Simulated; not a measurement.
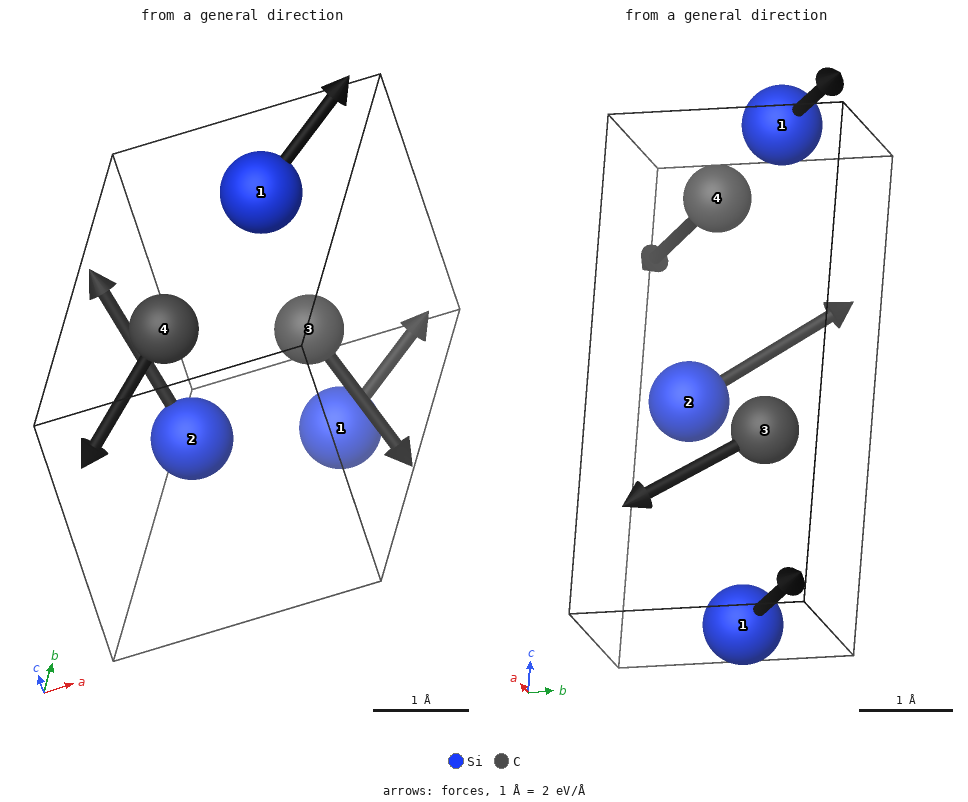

Structure drawing (spheres-only), viewed from two general directions. The lines enclose the cell (the run's own, in a reduced setting); boundary atoms appear with their images. The arrows are the computed forces on the atoms.

System: SiC. The numbers come from an electronic-structure code, DFT PBE, scalar-relativistic, plane waves, PAW, using a plane-wave cutoff of 420 eV, k-points about 0.20 Å⁻¹ apart, Gaussian smearing of 0.05 eV, no spin polarisation.

### Are the atoms in equilibrium?

No. The atoms still feel forces of up to about 3.4 eV/Å, far above a usual threshold of 0.01 to 0.03 eV/Å.

### List the mean force on each species.

Mean magnitudes: about Si 2.9 eV/Å, C 2.9 eV/Å.

It goes back to a structure as deposited in the Crystallography Open Database. The cell was then strained or its atoms displaced on purpose. It was run through an electronic-structure code as a DFT input.

Timing: the PBE single point behind this (4 atoms in its input) took 5.4 s on 2 threads of Intel Xeon 6975P-C (Granite Rapids), with a peak memory of 0.62 GiB. The host was shared, so the time is rough. The program was a development build.
